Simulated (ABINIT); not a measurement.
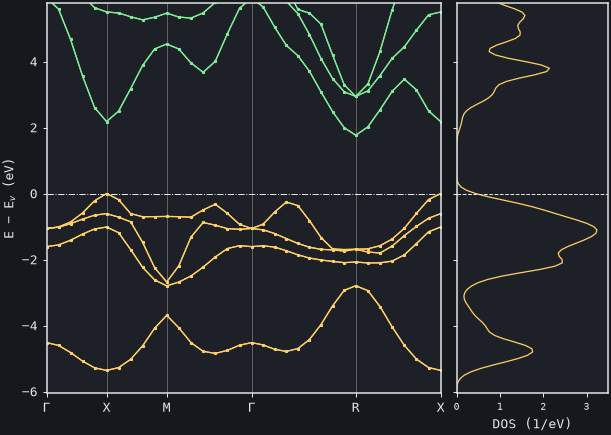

Band structure and density of states. Energies are counted from the top of the valence band. The DOS curve is built from the levels of the k mesh with Gaussians 0.55 eV wide, which also blur the band edges; ripples of that width can come from the mesh.

**Which Bravais lattice do the labels of the path belong to?**

A simple cubic lattice: the path Γ–X–M–Γ–R–X runs through the special points of its Brillouin zone.

The material is CsCl-type TlBr, space group Pm-3m, 2 atoms in the cell; cubic a = 3.980 Å.

Level of theory: HCTH407, JTH PAW PBE v2.0, spin-orbit coupling, no magnetisation, 7×7×7 k mesh, 463 eV cutoff, Fermi-Dirac smearing of 0.05 eV; code ABINIT 10.8.3 (patched build).

**Read off the fundamental gap and say whether it is direct.**

A semiconductor. The gap along this path is 1.77 eV and indirect, from the valence-band top at X to the conduction-band bottom at R; the smallest direct gap is 2.18 eV, at X.

**Where is the tallest peak of the filled states in the window?**

Within the window shown, the tallest peak of the filled states lies 1.1 eV under the valence-band top, at about 3.2 states per eV and cell.

The PAW data sets were made with another functional. LDA, GGA and most meta-GGA functionals understate gaps.

The HCTH407 band structure with spin-orbit coupling behind this (2 atoms in its input) took 3.5 min (wall time) on one thread of Arm Neoverse V2. The command was `abinit run.abi > log 2>&1`. The host was shared with other jobs.
